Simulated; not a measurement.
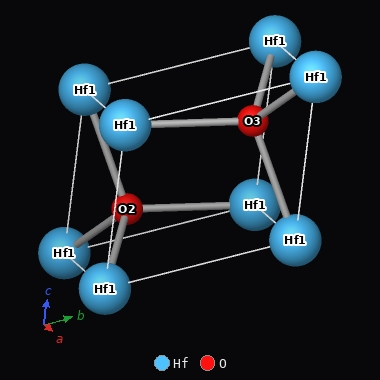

The system is HfO₂ (Fm-3m, No. 225; 3 atoms in the cell); the picture shows the reference structure. The energy is mapped over volume and the cell's shape. The first coordinate is: volume per atom; the second: length along [111] over the lengths across it, relative to the cubic cell. Nothing is relaxed (fractional coordinates fixed). The scan uses a 7 × 7 grid. Points are written as (first, second). All energies are given in meV/atom relative to the lowest grid point. These are results of an electronic-structure code, DFT PBEsol, scalar-relativistic, plane waves, PAW, not measurements. Settings: cutoff 520 eV, k-mesh 8×8×8, gaussian smearing 0.05 eV, no spin polarisation.

Its coordinates:

```
CELL_PARAMETERS angstrom
0.00000 2.52207 2.52207
2.52207 0.00000 2.52207
2.52207 2.52207 0.00000
ATOMIC_POSITIONS crystal
Hf 0.00000 0.00000 0.00000
O 0.25000 0.25000 0.25000
O 0.75000 0.75000 0.75000
```

The input of one point:

```yaml
crystal:
  lattice:
    - [0.0, 2.5220673956, 2.5220673956]
    - [2.5220673956, 0.0, 2.5220673956]
    - [2.5220673956, 2.5220673956, 0.0]
  atoms:
    - { symbol: Hf, position: [0.0, 0.0, 0.0] }
    - { symbol: O, position: [0.25, 0.25, 0.25] }
    - { symbol: O, position: [0.75, 0.75, 0.75] }
basis:
  ecutwfc: 520.0
kpoints:
  mp_grid: { grid: [8, 8, 8] }
hamiltonian:
  xc: pbesol
  pseudopotentials: { kind: paw, paw: { folder: soft_1 } }
scf:
  occupations: { method: gaussian, width: 0.05 }
output:
  forces: true
  stress: true
  eigenvalues: true
```

Range: volume per atom from 9.839 to 11.551 Å³; length along [111] over the lengths across it, relative to the cubic cell from 0.886 to 1.128.

Question: Predict the map.

Answer: The lowest grid point is at (10.695 Å³, 1.000). It is the only kind of minimum in the scanned range. The highest grid point, (9.839 Å³, 0.886), lies 183 meV/atom above the lowest. Round the minimum the two coordinates are nearly uncoupled. The gap on the k-mesh is 3.7 eV at the lowest point and runs from 3.5 to 4.0 eV over the map.

| second ↓, first → | 9.839 | 10.125 | 10.410 | 10.695 | 10.980 | 11.265 | 11.551 |
| --- | --- | --- | --- | --- | --- | --- | --- |
| 1.128 | 141 | 94 | 65 | 51 | 50 | 60 | 81 |
| 1.084 | 102 | 60 | 35 | 25 | 27 | 41 | 65 |
| 1.041 | 75 | 36 | 14 | 7 | 12 | 28 | 54 |
| 1.000 | 66 | 28 | 7 | 0 | 6 | 23 | 49 |
| 0.961 | 77 | 38 | 16 | 8 | 13 | 29 | 55 |
| 0.923 | 114 | 71 | 45 | 35 | 37 | 50 | 73 |
| 0.886 | 183 | 134 | 102 | 85 | 82 | 90 | 109 |

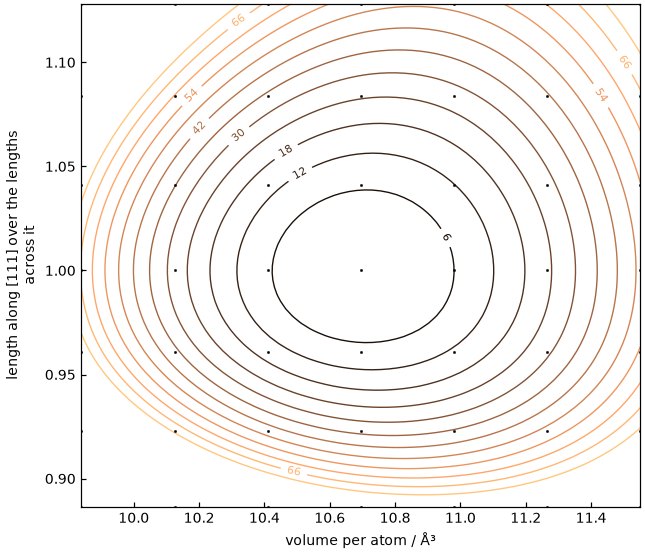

In the figure: contour lines labelled in meV/atom (none above 72), dots at the grid points. Between grid points the surface is interpolated.

The whole map (49 points run) took 5.9 min on 1 thread of Arm Neoverse N1, with other jobs on the host.
